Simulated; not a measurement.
## Two runs on SiO2

System: SiO2 (P6₃22, 12 atoms in the cell).
Method of run 1: Kohn-Sham DFT of a periodic cell, PBEsol with D3(BJ), built-in PAW, no spin polarisation.

The structure derives from a Materials Project entry. Text and figures count atoms from 1; the logs count them from 0 in places.

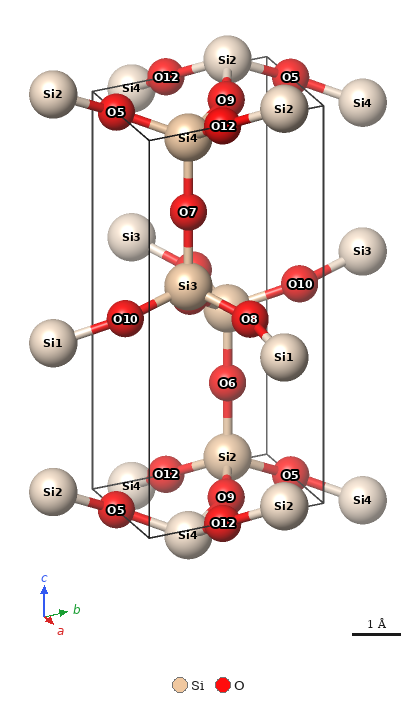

Figure 1. The starting structure (ball-and-stick view of the cell of the calculation, seen slightly off an axis; neighbours outside the cell are drawn fainter; atoms are numbered from 1 in the order of the input). An atom can appear more than once, as a periodic image.

Input, run 1:
```yaml
crystal:
  lattice:
    - [5.0690738885, 0.0, 0.0]
    - [-2.5345369442, 4.3899467611, 0.0]
    - [0.0, 0.0, 8.55848854]
  atoms:
    - { symbol: Si, position: [0.3333333333, 0.6666666667, 0.4371258] }
    - { symbol: Si, position: [0.3333333333, 0.6666666667, 0.0628742] }
    - { symbol: Si, position: [0.6666666667, 0.3333333333, 0.5628742] }
    - { symbol: Si, position: [0.6666666667, 0.3333333333, 0.9371258] }
    - { symbol: O, position: [0.421258745, 0.0, 0.0] }
    - { symbol: O, position: [0.3333333333, 0.6666666667, 0.25] }
    - { symbol: O, position: [0.6666666667, 0.3333333333, 0.75] }
    - { symbol: O, position: [0.0, 0.578741255, 0.5] }
    - { symbol: O, position: [0.578741255, 0.578741255, 0.0] }
    - { symbol: O, position: [0.578741255, 0.0, 0.5] }
    - { symbol: O, position: [0.421258745, 0.421258745, 0.5] }
    - { symbol: O, position: [0.0, 0.421258745, 0.0] }
hamiltonian:
  xc: pbesol
  pseudopotentials: { kind: paw }
  dispersion: d3bj
kpoints:
  mp_grid: { grid: [6, 6, 3] }
scf:
  occupations: { method: fermi_dirac, width: 0.05 }
output:
  forces: true
  stress: true
  eigenvalues: true
relax:
  f_tol: 0.01
  max_steps: 40
  cell: { stress_tol: 0.05 }
```

Command:
```bash
dft run input.yaml --threads 4 --pin off --max-ram 11264MiB --backend cpu --events-out ev --progress --plain --runs-dir out
```

Hardware: 4 threads of Arm Neoverse V2, 24 GiB of memory available, shared host.

Output, shortened to warnings, some set-up lines, iterations and results (run 1):
```
Basis set: ecut = 420 eV, 3755 PW (Γ), exchange–correlation on 72×72×120 points (8 copies of the dense FFT grid, shifted against one another)
Symmetry: 12 space group operations
k-points: 14 of 108 (time reversal used)
Initial density: superposition of atomic densities (neutral atoms: chi_scale 0, normalization atom), corrected by the library's trained network
[...]
SCF iter   1: F=—  HF=-6987.492364 eV  |F-HF|=—  |Δ(HF+E_count)|=         —  Δρ=1.06e-2  dr2=1.58e-1  ethr=1.77e-3  ⟨swp⟩=7.1  Hψ=3271  notcnv=0  defer=24
SCF iter   2: F=—  HF=-6987.448896 eV  |F-HF|=—  |Δ(HF+E_count)|=   4.35e-2  Δρ=1.47e-3  dr2=1.32e-3  ethr=2.47e-4  ⟨swp⟩=2.8  Hψ=1210  notcnv=0  defer=59
SCF iter   3: F=—  HF=-6987.449329 eV  |F-HF|=—  |Δ(HF+E_count)|=   4.33e-4  Δρ=5.57e-4  dr2=2.55e-4  ethr=2.06e-6  ⟨swp⟩=2.0  Hψ=910  notcnv=0  defer=59
SCF iter   4: F=—  HF=-6987.449640 eV  |F-HF|=—  |Δ(HF+E_count)|=   3.11e-4  Δρ=6.52e-5  dr2=8.51e-6  ethr=3.98e-7  ⟨swp⟩=3.0  Hψ=1044  notcnv=0  defer=59
SCF iter   5: F=—  HF=-6987.449204 eV  |F-HF|=—  |Δ(HF+E_count)|=   4.36e-4  Δρ=1.86e-5  dr2=5.76e-7  ethr=1.33e-8  ⟨swp⟩=2.0  Hψ=891  notcnv=0  defer=59
[... 67 lines ...]
SCF iter   4: F=—  HF=-6987.485741 eV  |F-HF|=—  |Δ(HF+E_count)|=   2.21e-8  Δρ=9.06e-7  dr2=2.18e-9  ethr=2.62e-11  ⟨swp⟩=2.0  Hψ=945  notcnv=0
SCF iter   5: F=—  HF=-6987.485741 eV  |F-HF|=—  |Δ(HF+E_count)|=   3.81e-9  Δρ=4.60e-7  dr2=3.88e-10  ethr=3.41e-12  ⟨swp⟩=2.1  Hψ=957  notcnv=0
SCF iter   6: F=-6987.485741 eV  HF=-6987.485741 eV  |F-HF|=3.09e-11  |Δ(HF+E_count)|=  3.50e-10  Δρ=2.89e-7  dr2=7.09e-11  ethr=1.00e-12  ⟨swp⟩=7.0  Hψ=2621  notcnv=0
SCF 10 converged in 6 iterations: F = -6987.485741 eV  dr2 = 7.09e-11
relax step  10: F+E_penalty+E_count = -6987.48574131 eV  Δ(F+E_penalty+E_count) = +2.488e-3 eV  max|allowed force component| = 8.007e-4 eV/Å  Δτ_max = 0.0000 Å  P = -0.022 …
basis re-selected at this cell: Δ(F+E_penalty+E_count) = +2.488e-3 eV, ΔP = -0.013 GPa vs the last step (what re-selecting the basis moved, of the pressure what is left beyond the Pulay correction that the steps carried, after the strain that the cell walked since its last selection, with what the …
SCF converged after 6 iterations
Free energy (F): -6987.485741 eV
Harris-Foulkes:  -6987.485741 eV  (|F-HF|=3.09e-11)
Internal energy: -6987.485741 eV  (E = F + TS)
E sigma→0 (E₀):  -6987.485741 eV
Fermi energy:    3.629714 eV
--- Per-component energies (eV) ---
  E_band       = -394.830725
  E_kinetic    = 1605.319556
  E_local      = -4817.744691  (includes V_loc(G=0)·N_el)
  E_nonlocal   = 484.410364
  E_hartree    = 1790.469765
  E_xc         = -805.964750
  E_vxc        = -940.945477  (∫ρ·V_xc dr)
  E_paw        = -3224.254880  (= ΣΔE_a)
  E_vpaw       = -306.831001  (= ΣTr[D̂ρ^β])
  E_aug_tail   = 0.020855  (compensation charges beyond the density's cutoff)
  E_ewald      = -2019.069234
  E_disp       = -1.081270  (pairwise vdW)
  E_core_change = 0.408546  (= ΣΔE_core)
  E_smearing   = -0.000000  (= −TS)
  E_closure    = -0.000000  (closes the sum)
  Σ components = -6987.485741   (vs F -6987.485741, Δ=0.00e0)
--- Forces (eV/Å), atoms counted from 1 ---
  atom   1  Si     0.00000000     0.00000000     0.00002675
  atom   2  Si    -0.00000000     0.00000000    -0.00002675
  atom   3  Si     0.00000000    -0.00000000    -0.00002675
  atom   4  Si    -0.00000000    -0.00000000     0.00002675
  atom   5  O     -0.00080072     0.00000000     0.00000000
  atom   6  O      0.00000000     0.00000000    -0.00000000
  atom   7  O     -0.00000000    -0.00000000     0.00000000
  atom   8  O     -0.00040036     0.00069344    -0.00000000
  atom   9  O      0.00040036     0.00069344     0.00000000
  atom  10  O      0.00080072    -0.00000000    -0.00000000
  atom  11  O     -0.00040036    -0.00069344     0.00000000
  atom  12  O      0.00040036    -0.00069344     0.00000000
  max |Σ_I F_I| component: 2.53e-17 eV/Å
--- Stress (GPa, compression-positive) ---
       -0.028100      -0.000000       0.000000
        0.000000      -0.028100      -0.000000
        0.000000      -0.000000      -0.008573
  P = ⅓ Tr σ = -0.0216 GPa (-0.216 kbar)
--- Relaxed structure (8 steps of the walk, 8 accepted, 2 SCFs on fresh bases) ---
[...]
```

For run 2 the input was changed thus:
```diff
-  dispersion: d3bj
+  write_density: true
+  write_potential: true
+  elf: true
+  volumetric_format: npy
```

How does run 2 compare with run 1?

The total energies belong to different models, so their difference says nothing on which is more stable or more accurate. The volume per atom goes from 15.39 to 15.90 Å³. The SCF takes 36 iterations over all geometry steps against 57. On the same kind of shared host run 2 took about 0.67 times as long.

Output, shortened to warnings, some set-up lines, iterations and results (run 2):
```
Basis set: ecut = 420 eV, 3755 PW (Γ), exchange–correlation on 72×72×120 points (8 copies of the dense FFT grid, shifted against one another)
Symmetry: 12 space group operations
k-points: 14 of 108 (time reversal used)
Initial density: superposition of atomic densities (neutral atoms: chi_scale 0, normalization atom), corrected by the library's trained network
[...]
SCF iter   1: F=—  HF=-6986.447542 eV  |F-HF|=—  |Δ(HF+E_count)|=         —  Δρ=1.06e-2  dr2=1.58e-1  ethr=1.77e-3  ⟨swp⟩=7.1  Hψ=3271  notcnv=0  defer=24
SCF iter   2: F=—  HF=-6986.404074 eV  |F-HF|=—  |Δ(HF+E_count)|=   4.35e-2  Δρ=1.47e-3  dr2=1.32e-3  ethr=2.47e-4  ⟨swp⟩=2.8  Hψ=1210  notcnv=0  defer=59
SCF iter   3: F=—  HF=-6986.404507 eV  |F-HF|=—  |Δ(HF+E_count)|=   4.33e-4  Δρ=5.57e-4  dr2=2.55e-4  ethr=2.06e-6  ⟨swp⟩=2.0  Hψ=910  notcnv=0  defer=59
SCF iter   4: F=—  HF=-6986.404818 eV  |F-HF|=—  |Δ(HF+E_count)|=   3.11e-4  Δρ=6.52e-5  dr2=8.51e-6  ethr=3.98e-7  ⟨swp⟩=3.0  Hψ=1044  notcnv=0  defer=59
SCF iter   5: F=—  HF=-6986.404382 eV  |F-HF|=—  |Δ(HF+E_count)|=   4.36e-4  Δρ=1.86e-5  dr2=5.76e-7  ethr=1.33e-8  ⟨swp⟩=2.0  Hψ=891  notcnv=0  defer=59
[... 38 lines ...]
SCF iter   4: F=—  HF=-6986.422718 eV  |F-HF|=—  |Δ(HF+E_count)|=   1.25e-6  Δρ=8.07e-7  dr2=8.58e-10  ethr=1.80e-11  ⟨swp⟩=2.0  Hψ=956  notcnv=0
SCF iter   5: F=—  HF=-6986.422718 eV  |F-HF|=—  |Δ(HF+E_count)|=   9.52e-9  Δρ=3.15e-7  dr2=2.60e-10  ethr=1.00e-12  ⟨swp⟩=9.2  Hψ=3324  notcnv=0
SCF iter   6: F=-6986.422718 eV  HF=-6986.422718 eV  |F-HF|=3.46e-11  |Δ(HF+E_count)|=   1.15e-9  Δρ=1.88e-7  dr2=2.57e-11  ethr=1.00e-12  ⟨swp⟩=7.3  Hψ=2971  notcnv=0
SCF 6 converged in 6 iterations: F = -6986.422718 eV  dr2 = 2.57e-11
relax step   6: F+E_penalty+E_count = -6986.42271772 eV  Δ(F+E_penalty+E_count) = -9.420e-4 eV  max|allowed force component| = 3.431e-3 eV/Å  Δτ_max = 0.0000 Å  P = +0.006 …
basis re-selected at this cell: Δ(F+E_penalty+E_count) = -9.420e-4 eV, ΔP = +0.010 GPa vs the last step (what re-selecting the basis moved, of the pressure what is left beyond the Pulay correction that the steps carried, after the strain that the cell walked since its last selection, with what the …
SCF converged after 6 iterations
Free energy (F): -6986.422718 eV
Harris-Foulkes:  -6986.422718 eV  (|F-HF|=3.46e-11)
Internal energy: -6986.422718 eV  (E = F + TS)
E sigma→0 (E₀):  -6986.422718 eV
Fermi energy:    3.372180 eV
--- Per-component energies (eV) ---
  E_band       = -410.247892
  E_kinetic    = 1604.081436
  E_local      = -4932.144795  (includes V_loc(G=0)·N_el)
  E_nonlocal   = 483.921724
  E_hartree    = 1840.420505
  E_xc         = -805.302810
  E_vxc        = -940.105301  (∫ρ·V_xc dr)
  E_paw        = -3224.276187  (= ΣΔE_a)
  E_vpaw       = -306.862750  (= ΣTr[D̂ρ^β])
  E_aug_tail   = 0.020837  (compensation charges beyond the density's cutoff)
  E_ewald      = -1953.551975
  E_core_change = 0.408546  (= ΣΔE_core)
  E_smearing   = -0.000000  (= −TS)
  E_closure    = -0.000000  (closes the sum)
  Σ components = -6986.422718   (vs F -6986.422718, Δ=0.00e0)
--- Forces (eV/Å), atoms counted from 1 ---
  atom   1  Si    -0.00000000    -0.00000000    -0.00343114
  atom   2  Si    -0.00000000    -0.00000000     0.00343114
  atom   3  Si     0.00000000     0.00000000     0.00343114
  atom   4  Si     0.00000000     0.00000000    -0.00343114
  atom   5  O     -0.00085047     0.00000000     0.00000000
  atom   6  O      0.00000000    -0.00000000     0.00000000
  atom   7  O      0.00000000     0.00000000    -0.00000000
  atom   8  O     -0.00042523     0.00073653     0.00000000
  atom   9  O      0.00042523     0.00073653     0.00000000
  atom  10  O      0.00085047    -0.00000000    -0.00000000
  atom  11  O     -0.00042523    -0.00073653    -0.00000000
  atom  12  O      0.00042523    -0.00073653     0.00000000
  max |Σ_I F_I| component: 1.97e-17 eV/Å
--- Stress (GPa, compression-positive) ---
       -0.006812      -0.000000      -0.000000
       -0.000000      -0.006812       0.000000
       -0.000000       0.000000       0.032556
  P = ⅓ Tr σ = 0.0063 GPa (0.063 kbar)
--- Relaxed structure (5 steps of the walk, 5 accepted, 1 SCFs on fresh bases) ---
[...]
```

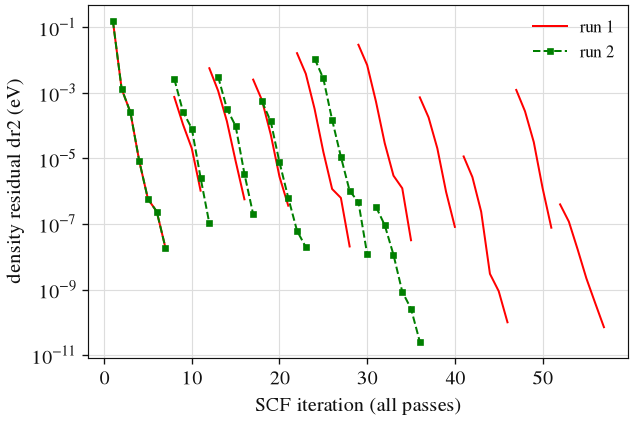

Figure 2. Convergence of the two runs: density residual dr2 against the SCF iteration. A break in a curve parts two SCF passes. Run 1 takes 57 iterations in all, and run 2 takes 36.

The two runs side by side:

| quantity | run 1 | run 2 |
| --- | --- | --- |
| outcome | converged | converged |
| free energy per atom (eV) | −582.2905 | −582.2019 |
| gap on the mesh (eV) | 5.59 | 5.57 |
| pressure (GPa) | −0.02 | 0.01 |
| volume per atom (Å³) | 15.39 | 15.90 |
| largest force (eV/Å) | 0.001 | 0.003 |
| SCF iterations | 57 | 36 |
| irreducible k-points | 14 | 14 |
| wall time (shared host) | 30 s | 20 s |
